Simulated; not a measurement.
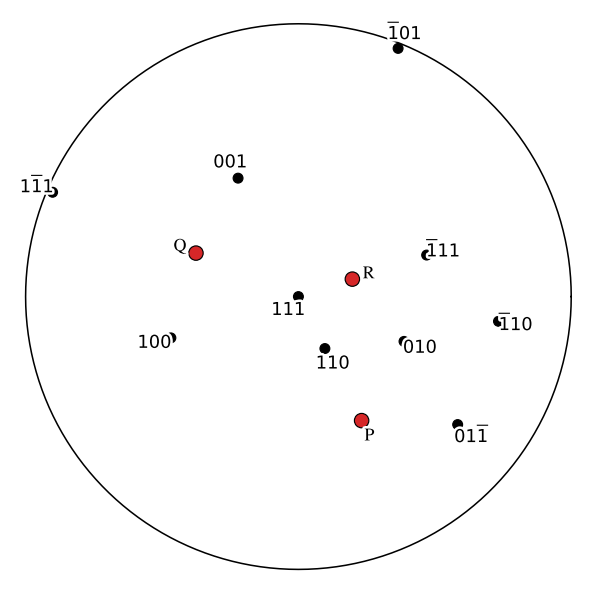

Stereographic projection of plane normals (upper hemisphere) centred on (1 1 1). Crystal: BaS2, coordinates from a relaxation at fixed volume with DFT PBE, scalar-relativistic, plane waves, PAW. All values are computed from the atomic coordinates in the standard setting (tolerance 0.002 Å).

a = 9.502 Å, b = 4.914 Å, c = 9.273 Å, α = 90.00°, β = 118.34°, γ = 90.00°.

Index the poles marked P, Q, R.

Answer. P is (1 1 −1), 54.1° from the centre; Q is (1 0 1), 44.4° from the centre; R is (0 1 1), 23.5° from the centre.

What is the angle between the normals of (1 1 1) and (−1 1 0), and what are their d_hkl = 1/|g|?

Answer. 72.9°; d = 3.437 Å and 4.237 Å.

Timing: the PBE fixed-volume relaxation behind this (6 atoms in its input) needed 98 s (wall time) on one thread of Arm Neoverse V1. The host was shared, so the time is rough. The program was a development build.
